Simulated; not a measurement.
Input

```
crystal:
  lattice:
    - [-3.222259445, 3.222259445, 3.3727389611]
    - [3.222259445, -3.222259445, 3.3727389611]
    - [3.222259445, 3.222259445, -3.3727389611]
  atoms:
    - { symbol: Zr, position: [0.75, 0.25, 0.5] }
    - { symbol: Zr, position: [0.0, 0.0, 0.0] }
    - { symbol: Si, position: [0.25, 0.75, 0.5] }
    - { symbol: Si, position: [0.5, 0.5, 0.0] }
    - { symbol: O, position: [0.1344835507, 0.319091644, 0.8153919067] }
    - { symbol: O, position: [0.069091644, 0.7536997373, 0.6846080933] }
    - { symbol: O, position: [0.5036997373, 0.319091644, 0.1846080933] }
    - { symbol: O, position: [0.069091644, 0.3844835507, 0.3153919067] }
    - { symbol: O, position: [0.6155164493, 0.930908356, 0.6846080933] }
    - { symbol: O, position: [0.680908356, 0.8655164493, 0.1846080933] }
    - { symbol: O, position: [0.2463002627, 0.930908356, 0.3153919067] }
    - { symbol: O, position: [0.680908356, 0.4963002627, 0.8153919067] }
basis:
  ecutwfc: 520.0
kpoints:
  mp_grid: { grid: [6, 6, 6] }
hamiltonian:
  xc: lda
  pseudopotentials: { kind: paw, paw: { folder: soft_1 } }
scf:
  occupations: { method: gaussian, width: 0.05 }
output:
  forces: true
  stress: true
  eigenvalues: true
  write_density: true
  write_potential: true
  elf: true
  volumetric_format: npy
```

Run with:

```sh
dft run input.yaml --threads 4 --pin off --max-ram 8192MiB --backend cpu --events-out ev --progress --plain --runs-dir out
```

Below, planes, directions and counts refer to the conventional cell (a = 6.44 Å, b = 6.44 Å, c = 6.75 Å, α = 90.00°, β = 90.00°, γ = 90.00°).

Space group I4₁/amd; a point of a scan over the structure, not its minimum; not relaxed (largest force 1.2 eV/Å); computed pressure about −20 GPa in this cell; PAW files of the earlier set (soft_1).

These are results of DFT LDA, scalar-relativistic, plane waves, PAW, not measurements.

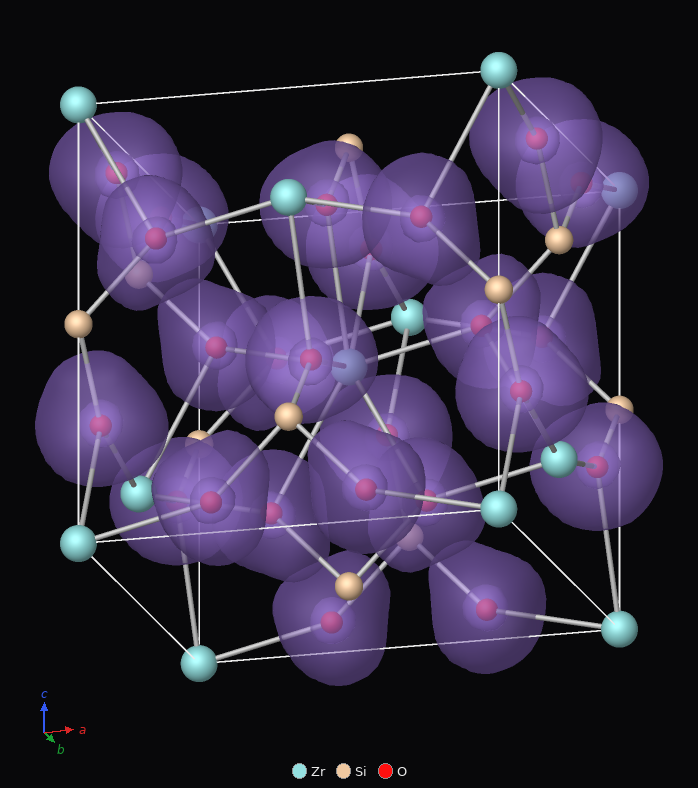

ZrSiO$_{4}$. Isosurface of the electron localisation function at 0.65 (purple), seen at an oblique angle. Core shells and regions of very low density are left out. Sticks mark near contacts.

Core electrons are frozen (PAW), and the valence fields are smoothed inside the atomic spheres.

> Identify the bonds, lone pairs and shells in this picture.

At this value the surface marks out 16 regions on O in which the atom's valence shell and bonds are merged, counted in one cell of 24 atoms. Any copies at cell faces, edges or corners count once.

Values along the shortest contacts:
Si–O (1.70 Å): the ELF peaks at about 0.85 between the atoms; a polar covalent bond. Zr–O (2.09 Å): the ELF peaks at about 0.85 in the valence shell of O, 0.6 Å from its nucleus, and drops to about 0.20 between the two atoms (no localised pair shows between them).

> Metal or insulator at this level of theory?

It is gapped, with a Kohn–Sham gap of 4.4 eV on the k-point mesh, an upper bound to the gap of this method.

The LDA single point behind this (12 atoms in its input) took 5.1 s of wall time on 4 threads of Arm Neoverse V2, with a peak memory of 0.65 GiB. The host was shared, and the program was a development build.
